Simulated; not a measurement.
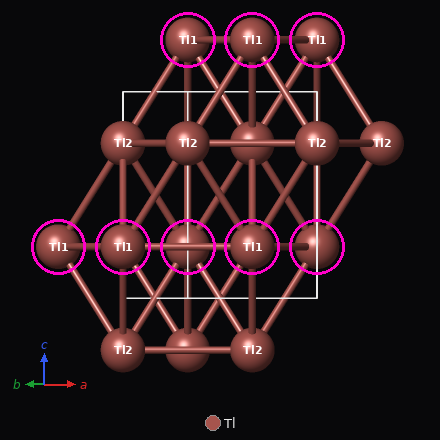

The system is Tl (P6_3/mmc, No. 194; 2 atoms in the cell); the picture shows the reference structure. Atom Tl1 is moved over a plane while all other atoms and the cell stay fixed (its periodic images move with it) (x along [1 0 0], y along [1 2 0], z along [0 0 1] of the conventional cell). Coordinates scanned: (1) shift of Tl1 along x; (2) shift of Tl1 along z. The scan uses a 5 × 5 grid; 9 points were computed and 16 follow by symmetry. Energies are in meV per cell, from the lowest grid point. The reference cell is the one listed in the database, not relaxed at this level. Level of theory: DFT PBE, scalar-relativistic, plane waves, PAW. Settings: cutoff 420 eV, k-mesh 18×18×10 in the order of the run's cell vectors, gaussian smearing 0.15 eV, no spin polarisation.

Its coordinates:

```xyz
2
Lattice="3.4560 0.0000 0.0000 -1.7280 2.9930 0.0000 0.0000 0.0000 5.5250" Properties=species:S:1:pos:R:3 pbc="T T T"
Tl    0.0000    1.9953    1.3813
Tl    1.7280    0.9977    4.1438
```

Range: shift of Tl1 along x from −0.30 to 0.30 Å; shift of Tl1 along z from −0.30 to 0.30 Å.

### What will the energy surface look like?

The lowest grid point is at shift of Tl1 along x = 0.00 Å, shift of Tl1 along z = 0.00 Å. It is the only kind of minimum in the scanned range. The highest grid point, shift of Tl1 along x = −0.30 Å, shift of Tl1 along z = −0.30 Å, lies 174 meV above the lowest. Fitted over the points near the minimum, the curvatures are about 0.39 and 3.2 eV/Å² along the soft and the stiff direction.

```csv
"shift of Tl1 along z ↓, shift of Tl1 along x →",−0.30,−0.15,0.00,0.15,0.30
0.30,174,155,148,155,174
0.15,55,41,36,41,55
0.00,17,4,0,4,17
−0.15,55,41,36,41,55
−0.30,174,155,148,155,174
```

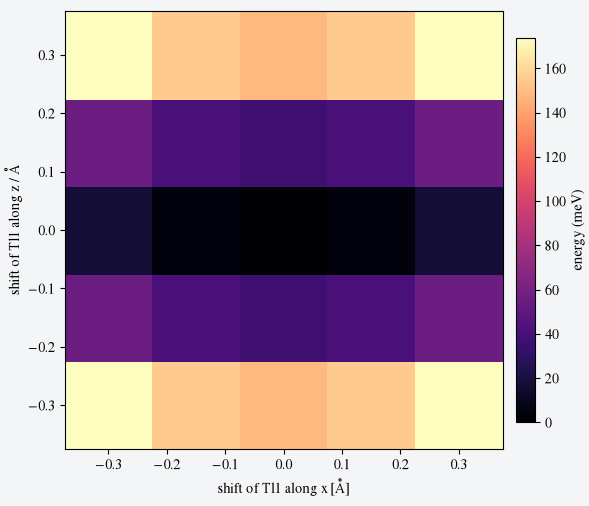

In the figure: one coloured cell a grid point.
